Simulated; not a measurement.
## Geometry relaxation of C

System: C (slab, 10 atoms in the cell).
Method: DFT PBE+D3(BJ), scalar-relativistic, plane waves, PAW, no spin polarisation.

The structure derives from a Materials Project entry. The input holds or restrains some coordinates. It belongs to a series of runs on one base structure; here: clean slab, lower half held.

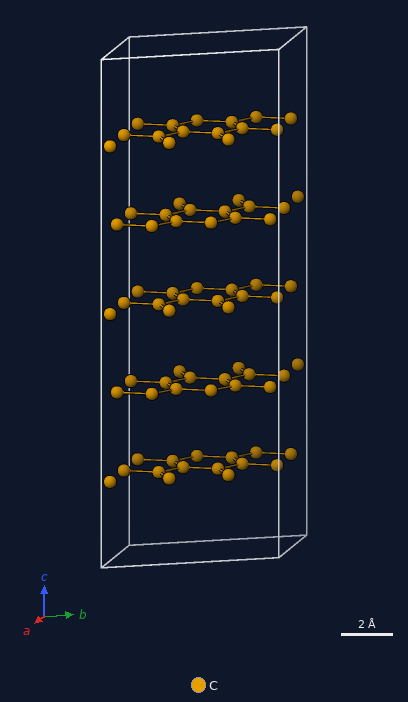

*The starting structure (ball-and-stick view of the 2 × 3 repeat of the cell, with the vacuum cut short, seen slightly off an axis). An atom can appear more than once, as a periodic image.*

Input
```yaml
crystal:
  lattice:
    - [2.4655379958, 0.0, 0.0]
    - [-1.2327689979, 2.1341461202, 0.0]
    - [0.0, 0.0, 30.5979677131]
  atoms:
    - { symbol: C, position: [0.0833101793, 0.1666203587, 0.2777962275] }
    - { symbol: C, position: [0.4166898207, 0.8333796413, 0.2777962275] }
    - { symbol: C, position: [0.5833101793, 0.1666203587, 0.3888994625] }
    - { symbol: C, position: [0.9166898207, 0.8333796413, 0.3888994625] }
    - { symbol: C, position: [0.0833101793, 0.1666203587, 0.5] }
    - { symbol: C, position: [0.4166898207, 0.8333796413, 0.5] }
    - { symbol: C, position: [0.5833101793, 0.1666203587, 0.611103235] }
    - { symbol: C, position: [0.9166898207, 0.8333796413, 0.611103235] }
    - { symbol: C, position: [0.0833101793, 0.1666203587, 0.7222037725] }
    - { symbol: C, position: [0.4166898207, 0.8333796413, 0.7222037725] }
basis:
  ecutwfc: 420
kpoints:
  mp_grid: { grid: [12, 12, 1] }
hamiltonian:
  xc: pbe
  dispersion: d3bj
scf:
  occupations: { method: gaussian, width: 0.1 }
output:
  forces: true
  eigenvalues: true
relax:
  adjacent_minimum: "off"
  f_tol: 0.03
  max_steps: 70
  constraints: [{ sites: [0, 1, 2, 3] }]
efield:
  axis: 3
  dipole_correction: true
  ramp_width: 0.04
```

Machine: 2 threads of AMD EPYC (Zen 5), 32 GiB of memory available, shared host.

Launched with:
```bash
dft run input.yaml --threads 2 --pin off --max-ram 5120MiB --backend cpu --events-out ev --progress --plain --runs-dir out
```

What the program printed
```
Engine: dft, x86_64-unknown-linux-gnu
Pseudopotentials: kind: paw
Pseudopotential: C, paw, valence charge 4, recommended cutoff 420 eV (normal), C.paw
Functional definition: PBE
  parameter kappa = 0.804
  parameter beta = 0.06672455060314922
  exchange = pbe_x(kappa = kappa, mu = beta*pi^2/3)
  correlation = pbe_c(beta = beta)
Crystal: 10 atoms, lattice volume = 161.001 Å³
Basis set: ecut = 420 eV, 3049 PW (Γ), exchange–correlation on 36×36×432 points (8 copies of the dense FFT grid, shifted against one another)
Bands: 30, of which v1, the nominal top of the filled ones, is band 20 counted from 1 (19 counted from 0)
Symmetry: 4 space group operations
k-points: 43 of 144
Non-local potential: C, projectors of the file, l = 0: 2, l = 1: 2, l = 2: 1
PAW form: soft (Blöchl's): semilocal exchange-correlation on the pseudo side does not see the compensation charge
PAW one-centre angular grid: C, 110 points (default); XC on 64 Gauss nodes
Initial density: superposition of atomic densities (neutral atoms: chi_scale 0, normalization atom), corrected by the library's trained network
Initial wavefunctions: pseudopotential atomic-orbital guess
Functional: x = pbe(κ = 0.804, μ = 0.2195149727645171), c = pbe(β = 0.06672455060314922)
SCF iter   1: F=—  HF=-2510.705234 eV  |F-HF|=—  |Δ(HF+E_count)|=         —  Δρ=2.14e-3  dr2=7.51e-3  ethr=1.77e-3  p=0.000 e·Å  D=5.50e-7 V/Å  ΔV_dip=-0.00 eV  dr2_dipole=6.97e-9  V_vac-E_F(+/−)=4.47/4.47 eV  ⟨swp⟩=11.4  Hψ=8007  notcnv=0  defer=7
efield: sawtooth ramp at fractional position 0.9800 (placed from the atoms, in the widest stretch of the axis that holds none; the zero of the levels goes with the place), width 0.0400; the density the first Hamiltonian is built on has a dipole p = 0.000 e·Å; the dipole correction subtracts the counter field D = 5.50e-7 V/Å, which shifts the + side's vacuum level by -0.00 eV against the − side's; the planar-averaged density in the ramp window peaks in size at 1.8e-5 e/Å³
preconditioner: auto → LDOS  [metal: Δε(μ)=0.114 eV  Ē_g=15.291 eV  σ=0.100 eV  W_gap=0.46  n_scr=20 (ndim 8)  ℏωp=18.5 eV  f_vac=0.444  D(μ)=0.44/eV (n_scr^D=6)  β→1.0]
SCF iter   2: F=—  HF=-2510.707905 eV  |F-HF|=—  |Δ(HF+E_count)|=   2.67e-3  Δρ=7.14e-4  dr2=2.50e-3  ethr=1.88e-5  p=0.000 e·Å  D=3.21e-5 V/Å  ΔV_dip=-0.00 eV  dr2_dipole=4.02e-8  V_vac-E_F(+/−)=4.20/4.20 eV  ⟨swp⟩=2.6  Hψ=2678  notcnv=0  defer=120
SCF iter   3: F=—  HF=-2510.707338 eV  |F-HF|=—  |Δ(HF+E_count)|=   5.67e-4  Δρ=3.20e-4  dr2=6.69e-4  ethr=6.26e-6  p=-0.000 e·Å  D=-1.41e-5 V/Å  ΔV_dip=0.00 eV  dr2_dipole=1.37e-9  V_vac-E_F(+/−)=4.30/4.30 eV  ⟨swp⟩=2.4  Hψ=2119  notcnv=0  defer=117
SCF iter   4: F=—  HF=-2510.707203 eV  |F-HF|=—  |Δ(HF+E_count)|=   1.35e-4  Δρ=8.10e-5  dr2=1.82e-5  ethr=1.67e-6  p=-0.000 e·Å  D=-3.39e-6 V/Å  ΔV_dip=0.00 eV  dr2_dipole=8.97e-13  V_vac-E_F(+/−)=4.28/4.28 eV  ⟨swp⟩=2.1  Hψ=1563  notcnv=0  defer=117
iter 5 did not close the SCF: its close was put off for the readings that it lacked (scf_convergence_deferred on its scf_iter line)
SCF iter   5: F=-2510.707210 eV  HF=-2510.707211 eV  |F-HF|=3.73e-7  |Δ(HF+E_count)|=   8.07e-6  Δρ=1.01e-5  dr2=7.79e-7  ethr=4.56e-8  p=0.000 e·Å  D=6.64e-7 V/Å  ΔV_dip=-0.00 eV  dr2_dipole=6.69e-11  V_vac-E_F(+/−)=4.28/4.28 eV  ⟨swp⟩=2.3  Hψ=1986  notcnv=0  defer=117
SCF iter   6: F=-2510.707211 eV  HF=-2510.707211 eV  |F-HF|=5.24e-8  |Δ(HF+E_count)|=   1.79e-7  Δρ=3.37e-6  dr2=2.04e-8  ethr=1.95e-9  p=-0.000 e·Å  D=-5.16e-7 V/Å  ΔV_dip=0.00 eV  dr2_dipole=2.14e-12  V_vac-E_F(+/−)=4.27/4.27 eV  ⟨swp⟩=24.3  Hψ=8266  notcnv=0
the search or the solves at the SCF's close seem to have found levels that the self-consistency loop had missed (the run counts 1). By its estimate they hold under 1e-12 electrons; where the run keeps them, the occupations were computed again with them
SCF 1 converged in 6 iterations: F = -2510.707211 eV  dr2 = 2.04e-8
  greatest PAW one-centre occupation: 0.673 electrons in one spin orbital (limit 2), on the C atom at site 5 (counted from 0), in its partial waves of l = 0
relax step   1: F+E_penalty+E_count = -2510.70721107 eV  Δ(F+E_penalty+E_count) = +0.000e0 eV  max|allowed force component| = 2.254e-3 eV/Å  Δτ_max = 0.0000 Å  (6 SCF iters, dr2 threshold 2.25e-5 eV, accepted)
Initial density: handed on by an earlier stage of this run
Initial wavefunctions: those handed on with the density
iter 1 solved again at ethr=4.99e-11 eV; its pass at ethr=3.10e-3 eV (dr2=1.99e-8 eV) is discarded
SCF iter   1: F=—  HF=-2510.707157 eV  |F-HF|=—  |Δ(HF+E_count)|=         —  Δρ=3.46e-6  dr2=2.03e-8  ethr=4.99e-11  p=-0.000 e·Å  D=-5.16e-7 V/Å  ΔV_dip=0.00 eV  dr2_dipole=2.09e-12  V_vac-E_F(+/−)=4.27/4.27 eV  ⟨swp⟩=1.1  Hψ=3618  notcnv=0
efield: sawtooth ramp at fractional position 0.9800 (handed on by an earlier solve), width 0.0400; the density the first Hamiltonian is built on has a dipole p = -0.000 e·Å; the dipole correction subtracts the counter field D = -5.16e-7 V/Å, which shifts the + side's vacuum level by +0.00 eV against the − side's; the planar-averaged density in the ramp window peaks in size at 7.7e-8 e/Å³
preconditioner: auto → LDOS  [metal: Δε(μ)=0.111 eV  Ē_g=15.271 eV  σ=0.100 eV  W_gap=0.45  n_scr=20 (ndim 8)  ℏωp=18.5 eV  f_vac=0.443  D(μ)=0.43/eV (n_scr^D=6)  β→1.0]
iter 2 did not close the SCF: its close was put off until two iterations running show no level that it waits for move by more than its bar (scf_convergence_deferred on its scf_iter line)
SCF iter   2: F=-2510.707211 eV  HF=-2510.707211 eV  |F-HF|=1.00e-8  |Δ(HF+E_count)|=   5.44e-5  Δρ=1.71e-6  dr2=1.50e-8  ethr=4.99e-11  p=0.000 e·Å  D=1.41e-7 V/Å  ΔV_dip=-0.00 eV  dr2_dipole=4.15e-13  V_vac-E_F(+/−)=4.28/4.28 eV  ⟨swp⟩=11.4  Hψ=6213  notcnv=0
iter 3 did not close the SCF: its close was put off until two iterations running show no level that it waits for move by more than its bar (scf_convergence_deferred on its scf_iter line)
SCF iter   3: F=-2510.707211 eV  HF=-2510.707211 eV  |F-HF|=6.18e-10  |Δ(HF+E_count)|=  8.97e-10  Δρ=4.42e-7  dr2=6.23e-10  ethr=3.75e-11  p=-0.000 e·Å  D=-3.88e-7 V/Å  ΔV_dip=0.00 eV  dr2_dipole=4.61e-15  V_vac-E_F(+/−)=4.28/4.28 eV  ⟨swp⟩=3.3  Hψ=4425  notcnv=0
SCF iter   4: F=-2510.707211 eV  HF=-2510.707211 eV  |F-HF|=2.35e-10  |Δ(HF+E_count)|=  7.96e-10  Δρ=1.32e-7  dr2=1.73e-11  ethr=1.56e-12  p=-0.000 e·Å  D=-2.41e-7 V/Å  ΔV_dip=0.00 eV  dr2_dipole=7.13e-15  V_vac-E_F(+/−)=4.28/4.28 eV  ⟨swp⟩=2.6  Hψ=3642  notcnv=0
SCF 2 converged in 4 iterations: F = -2510.707211 eV  dr2 = 1.73e-11
relax step   2: F+E_penalty+E_count = -2510.70721108 eV  Δ(F+E_penalty+E_count) = -7.085e-9 eV  max|allowed force component| = 2.248e-3 eV/Å  Δτ_max = 0.0000 Å  (4 SCF iters, accepted)
```

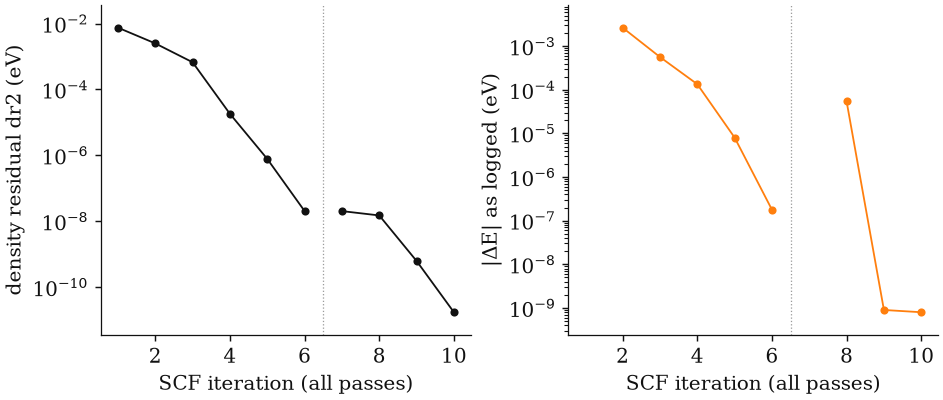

*Convergence of the self-consistent field: density residual dr2 and size of the energy change against the SCF iteration. The dotted lines part the SCF passes of the relaxation: geometry steps, rejected trials and re-solves on a re-selected basis.*

The passes take 6 and 4 iterations.

```
SCF converged after 4 iterations
Free energy (F): -2510.707211 eV
Harris-Foulkes:  -2510.707211 eV  (|F-HF|=2.35e-10)
Internal energy: -2510.705039 eV  (E = F + TS)
E sigma→0 (E₀):  -2510.706125 eV
Entropy (-TS):   -0.002172 eV (-0.217 meV/atom)
Fermi energy:    1.903097 eV
Dipole field:    D = -0.000000 V/Å  (p = -0.000000 e·Å, saw-weighted, corrected)
Work function:   Φ+ = 4.2751 eV   Φ− = 4.2751 eV
Levels:          The Fermi level and band energies are counted from a zero that moves with the ramp; work functions are not
--- Per-component energies (eV) ---
  E_band       = -289.246808
  E_kinetic    = 909.262553
  E_local      = -30469.764358  (includes V_loc(G=0)·N_el)
  E_nonlocal   = 273.047551
  E_hartree    = 14830.328183
  E_xc         = -480.075794
  E_vxc        = -594.397734  (∫ρ·V_xc dr)
  E_paw        = -993.453356  (= ΣΔE_a)
  E_vpaw       = -68.051355  (= ΣTr[D̂ρ^β])
  E_aug_tail   = 0.000074  (compensation charges beyond the density's cutoff)
  E_efield     = 0.000000  (sawtooth field / dipole correction)
  E_vefield    = 0.000000  (∫n·V_field dr)
  E_ewald      = 13421.345309
  E_disp       = -1.395201  (pairwise vdW)
  E_smearing   = -0.002172  (= −TS)
  E_closure    = 0.000000  (closes the sum)
  Σ components = -2510.707211   (vs F -2510.707211, Δ=0.00e0)
--- Forces (eV/Å), atoms counted from 1 ---
  atom   1  C     -0.00000000     0.00224850     0.00078981
  atom   2  C      0.00000000    -0.00224850     0.00078981
  atom   3  C     -0.00000000     0.00154054     0.00042812
  atom   4  C      0.00000000    -0.00154054     0.00042812
  atom   5  C     -0.00000000     0.00105149     0.00001264
  atom   6  C      0.00000000    -0.00105149     0.00001264
  atom   7  C     -0.00000000     0.00154017    -0.00045370
  atom   8  C      0.00000000    -0.00154017    -0.00045370
  atom   9  C     -0.00000000     0.00224754    -0.00077688
  atom  10  C      0.00000000    -0.00224754    -0.00077688
  max |Σ_I F_I| component: 1.93e-8 eV/Å
--- Band table (eV; the first three rows and the last of 43) ---
  k-point 0: bands = ["-17.7258", "-17.6800", "-17.6139", "-17.5443", "-17.4909", "-6.4599", "-6.1621", "-5.7272", "-5.2536", "-4.8742", "-1.1353", "-1.1333", "-1.1246", "-1.1225", "-1.1222", "-1.1145", "-1.1140", "-1.1105", "-1.1068", "-1.1053", "5.4384", "5.5011", "6.3566", "6.7794", "7.1699", "8.1476", "8.4987", "9.8675", "10.2207", "10.2336"]
  k-point 1: bands = ["-17.5605", "-17.5152", "-17.4498", "-17.3808", "-17.3280", "-6.2596", "-5.9634", "-5.5310", "-5.0604", "-4.6836", "-1.7775", "-1.7761", "-1.7686", "-1.7605", "-1.7536", "-1.4761", "-1.4736", "-1.4644", "-1.4532", "-1.4441", "5.6594", "5.7226", "6.5746", "6.9901", "7.3862", "8.3506", "8.7101", "10.0353", "10.2777", "10.3127"]
  k-point 2: bands = ["-17.0664", "-17.0225", "-16.9591", "-16.8922", "-16.8409", "-5.6632", "-5.3720", "-4.9477", "-4.4865", "-4.1180", "-3.4284", "-3.4223", "-3.4096", "-3.3944", "-3.3822", "-2.2736", "-2.2700", "-2.2602", "-2.2479", "-2.2378", "6.3213", "6.3865", "7.2253", "7.6262", "8.0324", "8.9559", "9.3338", "10.1802", "10.1961", "10.2436"]
  k-point 42: bands = ["-13.4112", "-13.3788", "-13.3312", "-13.2805", "-13.2414", "-8.6723", "-8.6511", "-8.6185", "-8.5827", "-8.5546", "-7.0870", "-7.0727", "-7.0497", "-7.0236", "-7.0028", "-1.3780", "-1.1559", "-0.8400", "-0.5083", "-0.2536", "4.2685", "4.4555", "4.7223", "5.0031", "5.2190", "11.2681", "11.3079", "11.6961", "12.1963", "12.5365"]
--- Relaxed structure (2 steps of the walk, 2 accepted, 0 SCFs on fresh bases) ---
  F+E_penalty+E_count = -2510.70721108 eV   max|allowed force component| = 2.248e-3 eV/Å
  atoms:
    - { symbol: C, position: [0.08331017935000001, 0.16662035870000003, 0.27779622750000005] }
    - { symbol: C, position: [0.4166898206500001, 0.8333796413000002, 0.27779622750000005] }
    - { symbol: C, position: [0.58331017935, 0.16662035870000003, 0.38889946250000007] }
    - { symbol: C, position: [0.91668982065, 0.8333796413000002, 0.38889946250000007] }
    - { symbol: C, position: [0.08331017935000001, 0.16662035870000003, 0.5] }
    - { symbol: C, position: [0.4166898206500001, 0.8333796413000002, 0.5] }
    - { symbol: C, position: [0.58331017935, 0.16662035870000003, 0.611103235] }
    - { symbol: C, position: [0.91668982065, 0.8333796413000002, 0.611103235] }
    - { symbol: C, position: [0.08331017935000001, 0.16662035870000003, 0.7222037725000001] }
    - { symbol: C, position: [0.4166898206500001, 0.8333796413000002, 0.7222037725000001] }
```

Trajectory as extended XYZ (Å, eV, eV/Å), 2 frames, from step=1 to step=2
```
10
Lattice="2.4655 0.0000 0.0000 -1.2328 2.1341 0.0000 0.0000 0.0000 30.5980" Properties=species:S:1:pos:R:3:forces:R:3 step=1 energy=-2510.70721
C     0.0000    0.3556    8.5000    0.0000   0.0023   0.0008
C     0.0000    1.7786    8.5000    0.0000  -0.0023   0.0008
C     1.2328    0.3556   11.8995    0.0000   0.0015   0.0004
C     1.2328    1.7786   11.8995    0.0000  -0.0015   0.0004
C     0.0000    0.3556   15.2990    0.0000   0.0011   0.0000
C     0.0000    1.7786   15.2990    0.0000  -0.0011   0.0000
C     1.2328    0.3556   18.6985    0.0000   0.0015  -0.0004
C     1.2328    1.7786   18.6985    0.0000  -0.0015  -0.0004
C     0.0000    0.3556   22.0980    0.0000   0.0023  -0.0008
C     0.0000    1.7786   22.0980    0.0000  -0.0023  -0.0008
10
Lattice="2.4655 0.0000 0.0000 -1.2328 2.1341 0.0000 0.0000 0.0000 30.5980" Properties=species:S:1:pos:R:3:forces:R:3 step=2 energy=-2510.70721
C     0.0000    0.3556    8.5000    0.0000   0.0022   0.0008
C     0.0000    1.7786    8.5000    0.0000  -0.0022   0.0008
C     1.2328    0.3556   11.8995    0.0000   0.0015   0.0004
C     1.2328    1.7786   11.8995    0.0000  -0.0015   0.0004
C     0.0000    0.3556   15.2990    0.0000   0.0011   0.0000
C     0.0000    1.7786   15.2990    0.0000  -0.0011   0.0000
C     1.2328    0.3556   18.6985    0.0000   0.0015  -0.0005
C     1.2328    1.7786   18.6985    0.0000  -0.0015  -0.0005
C     0.0000    0.3556   22.0980    0.0000   0.0022  -0.0008
C     0.0000    1.7786   22.0980    0.0000  -0.0022  -0.0008
```

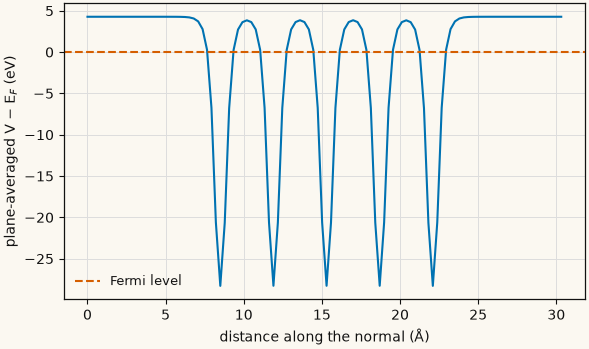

*Plane average of the electrostatic potential energy of an electron across the cell, from the Fermi level.*

The vacuum level lies 4.28 eV above the Fermi level.

Results in brief

| quantity | value |
| --- | --- |
| outcome | converged under the restraints of the input |
| electrons treated | 40 |
| free energy | −2510.7072 eV |
| work function, top face | 4.28 eV |
| work function, bottom face | 4.28 eV |
| Fermi energy | 1.903 eV |
| gap on the k-point mesh | none (metallic) |
| final volume | 161.00 Å³ |
| work function (upper face) | 4.28 eV |
| largest force (length of the vector) at the end, held atoms and coordinates included | 0.002 eV/Å |
| wall time | 5.8 s (CPU time 11 s) |
| peak memory | 0.55 GiB |
